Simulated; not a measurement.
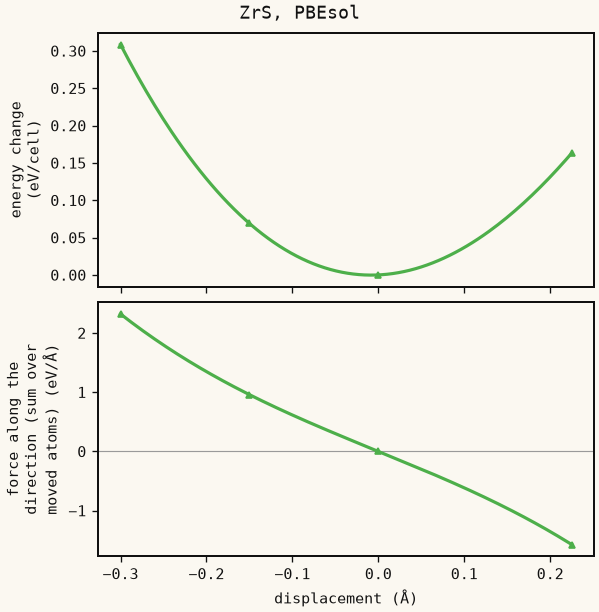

Figure. Energy change and force along the direction (sum over moved atoms) against displacement for ZrS, space group Fm-3m (No. 225).

The energy rises on both sides of the starting structure, which is therefore a minimum along this path. The energy change is 0.3085 eV/cell at displacement −0.300 Å and 0.1631 eV/cell at 0.225 Å; the lowest computed point is at displacement 0.000 Å (0.0000 eV/cell). The force along the direction (sum over moved atoms) falls from 2.32 eV/Å at displacement −0.300 Å to −1.57 eV/Å at 0.225 Å, and changes sign near 0.00 Å.

Computed with an electronic-structure code: all atoms of one element of a crystal moved along a line, all else fixed, by plane-wave density functional theory with PAW datasets, free energies less that of the undisturbed cell; scalar-relativistic. Level: PBEsol, no spin polarisation.

```csv
setting,value
wave cutoff,420 eV
k mesh,20×20×20
occupations,Gaussian
smearing width,0.15 eV
k shift,"(0, 0, 0) (mesh steps)"
start,relaxed
moved element,Zr
direction,"(0.7071, -0.7071, 0) (Cartesian unit vector)"
```

Starting cell:
```xyz
2
Lattice="0.0000 2.5831 2.5831 2.5831 0.0000 2.5831 2.5831 2.5831 0.0000" Properties=species:S:1:pos:R:3 pbc="T T T"
Zr    0.0000    0.0000    0.0000
S     2.5831    2.5831    2.5831
```

Timing: 4 of the runs behind this (PBEsol single point; inputs of 2 atoms) needed 5.3 to 30 s of wall time each, on one thread of Intel Xeon 6975P-C (Granite Rapids). Launch command: `dft run input.yaml --threads 1 --pin off --max-ram 2560MiB --backend cpu --events-out ev --progress --plain --runs-dir out`. The hosts were shared with other jobs. The program was a development build.
